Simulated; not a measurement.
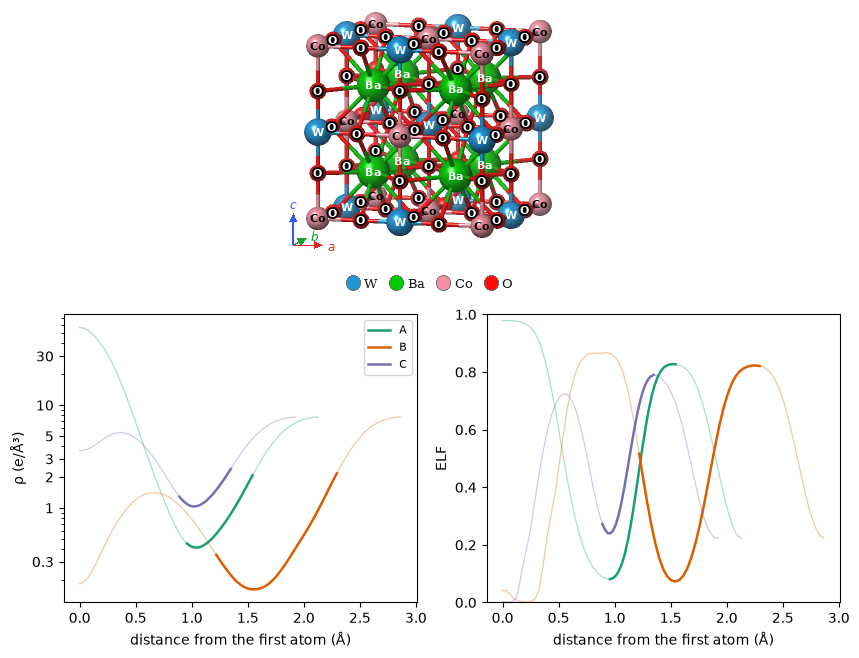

Figure. Ba2CoWO6. Valence charge density (pseudo) and electron localisation function along straight lines between neighbouring atoms. Thin, pale parts lie inside the atomic spheres. The structure is drawn too.

Space group Fm-3m; not relaxed (largest force 0.5 eV/Å); computed pressure about −3 GPa in this cell; spin-polarised.

Computed with Kohn-Sham DFT of a periodic cell, PBEsol, built-in PAW.

Core electrons are frozen (PAW), and the valence fields are smoothed inside the atomic spheres.

```yaml
crystal:
  lattice:
    - [8.10799, 0.00000, 0.00000]
    - [0.00000, 8.10799, 0.00000]
    - [0.00000, 0.00000, 8.10799]
  atoms:
    - { symbol: W, position: [0.50000, 0.00000, 0.00000] }
    - { symbol: W, position: [0.00000, 0.50000, 0.00000] }
    - { symbol: W, position: [0.00000, 0.00000, 0.50000] }
    - { symbol: W, position: [0.50000, 0.50000, 0.50000] }
    - { symbol: Ba, position: [0.75000, 0.25000, 0.25000] }
    - { symbol: Ba, position: [0.25000, 0.75000, 0.25000] }
    - { symbol: Ba, position: [0.25000, 0.25000, 0.75000] }
    - { symbol: Ba, position: [0.75000, 0.75000, 0.75000] }
    - { symbol: Ba, position: [0.25000, 0.25000, 0.25000] }
    - { symbol: Ba, position: [0.75000, 0.75000, 0.25000] }
    - { symbol: Ba, position: [0.75000, 0.25000, 0.75000] }
    - { symbol: Ba, position: [0.25000, 0.75000, 0.75000] }
    - { symbol: Co, position: [0.00000, 0.00000, 0.00000] }
    - { symbol: Co, position: [0.50000, 0.50000, 0.00000] }
    - { symbol: Co, position: [0.50000, 0.00000, 0.50000] }
    - { symbol: Co, position: [0.00000, 0.50000, 0.50000] }
    - { symbol: O, position: [0.50000, 0.00000, 0.23750] }
    - { symbol: O, position: [0.00000, 0.50000, 0.23750] }
    - { symbol: O, position: [0.00000, 0.00000, 0.73750] }
    - { symbol: O, position: [0.50000, 0.50000, 0.73750] }
    - { symbol: O, position: [0.00000, 0.00000, 0.26250] }
    - { symbol: O, position: [0.50000, 0.50000, 0.26250] }
    - { symbol: O, position: [0.50000, 0.00000, 0.76250] }
    - { symbol: O, position: [0.00000, 0.50000, 0.76250] }
    - { symbol: O, position: [0.50000, 0.23750, 0.00000] }
    - { symbol: O, position: [0.00000, 0.73750, 0.00000] }
    - { symbol: O, position: [0.00000, 0.23750, 0.50000] }
    - { symbol: O, position: [0.50000, 0.73750, 0.50000] }
    - { symbol: O, position: [0.73750, 0.00000, 0.00000] }
    - { symbol: O, position: [0.23750, 0.50000, 0.00000] }
    - { symbol: O, position: [0.23750, 0.00000, 0.50000] }
    - { symbol: O, position: [0.73750, 0.50000, 0.50000] }
    - { symbol: O, position: [0.00000, 0.26250, 0.00000] }
    - { symbol: O, position: [0.50000, 0.76250, 0.00000] }
    - { symbol: O, position: [0.50000, 0.26250, 0.50000] }
    - { symbol: O, position: [0.00000, 0.76250, 0.50000] }
    - { symbol: O, position: [0.26250, 0.00000, 0.00000] }
    - { symbol: O, position: [0.76250, 0.50000, 0.00000] }
    - { symbol: O, position: [0.76250, 0.00000, 0.50000] }
    - { symbol: O, position: [0.26250, 0.50000, 0.50000] }
```

Which curve belongs to which contact (Ba–O, Co–O and W–O)? The first atom named is at distance zero.

Answer. Curve A: Co–O (2.13 Å): the density is about 0.41 e/Å³ at the midpoint; the ELF peaks at about 0.85 in the valence shell of O, 0.6 Å from its nucleus, and is about 0.15 at the midpoint: no shared electron pair shows on this line. Curve B: Ba–O (2.87 Å): ρ at the midpoint is about 0.18 e/Å³; the ELF is about 0.10 at the midpoint; no localised pair shows between them. Curve C: W–O (1.93 Å): ρ at the midpoint is about 1.1 e/Å³; the ELF peaks at about 0.80 in the valence shell of O, 0.6 Å from its nucleus, and drops to about 0.25 between the two atoms.

The PBEsol band structure behind this (10 atoms in its input) took 27 s (wall time) on 4 threads of AMD EPYC 7R13 (Zen 3), with a peak memory of 1.2 GiB. The command was `dft run input.yaml --threads 4 --pin off --max-ram 11264MiB --backend cpu --events-out ev --progress --plain --runs-dir out`. The host was shared with other jobs. The program was a development build.
